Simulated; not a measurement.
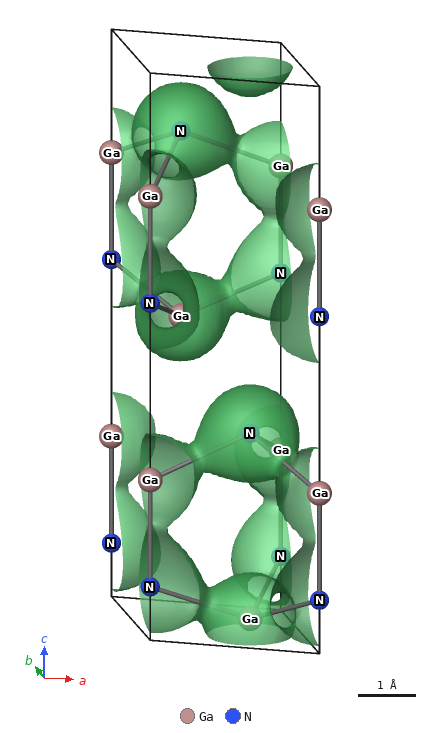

The picture shows: GaN. Isosurface of the valence charge density (pseudo) at 0.6 e/Å³ (green), seen slightly off an axis. Sticks mark near contacts.

Space group P6₃mc; a cell that goes back to a database of computed crystals (as listed there, or changed since), not necessarily the ambient phase.

Method: Kohn-Sham DFT of a periodic cell, PBE with D3(BJ), built-in PAW.

```
Ga N
1.0
     3.13787    0.00000    0.00000
    -1.56893    2.71748    0.00000
     0.00000    0.00000   10.37316
Ga N
4 4
Direct
  0.00000 0.00000 0.78279
  0.66667 0.33333 0.02833
  0.33333 0.66667 0.52833
  0.00000 0.00000 0.28279
  0.00000 0.00000 0.09421
  0.66667 0.33333 0.35468
  0.00000 0.00000 0.59421
  0.33333 0.66667 0.85468
```

How is the density connected at this value?

Answer. At this value the density is joined into sheets; it holds about 80 % of the electrons treated as valence (semicore included). It bridges the sampled Ga–N (1.94 Å) contacts, where the density stays above the isovalue. On the grid the lowest density along these lines, outside the cores, is 0.75 e/Å³ (Ga–N, 1.94 Å).

The PBE+D3(BJ) cell relaxation behind this (8 atoms in its input) took 23 s on 4 threads of Intel Xeon Platinum 8175M (Skylake/Cascade Lake), with a peak memory of 0.48 GiB. Launch command: `dft run input.yaml --threads 4 --pin off --max-ram 11264MiB --backend cpu --events-out ev --progress --plain --runs-dir out`. The host was shared with other jobs. The program was a development build.
